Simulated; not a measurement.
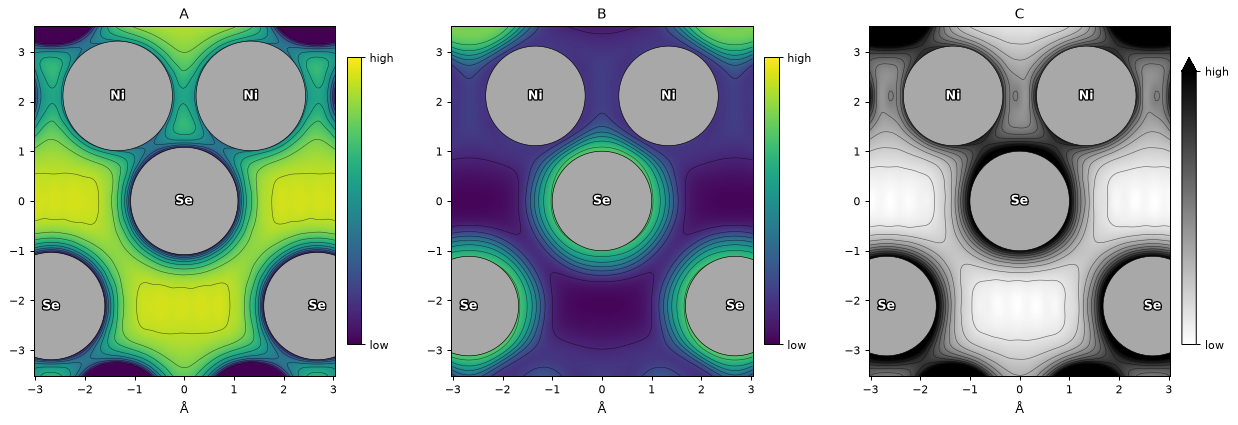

NiSe: 3 fields on the (110) plane of the conventional cell, with unlabelled colour scales. Grey discs cover the atomic cores.

Space group P6₃/mmc; computed pressure about 8 GPa in this cell; the program warned that a starting moment wasn't kept; spin-polarised, but the moments vanished.

Computed with an electronic-structure code, Kohn-Sham DFT of a periodic cell, BLYP, built-in PAW.

Match the panels to the quantities (electron localisation function, electrostatic potential energy of an electron and valence pseudo-density).

Answer. Panel A: electrostatic potential energy of an electron (low next to the atoms, rising into the space between them). Panel B: electron localisation function. Panel C: valence pseudo-density. From the grid: Ni–Se (2.50 Å): ρ at the midpoint is about 0.41 e/Å³; the ELF is about 0.45 at the midpoint.

Cost: the BLYP single point behind this (4 atoms in its input) took 24 s (wall time) on 2 threads of Intel Xeon at 2.5 GHz (Skylake/Cascade Lake), with a peak memory of 0.48 GiB. The host was shared, and the program was a development build.
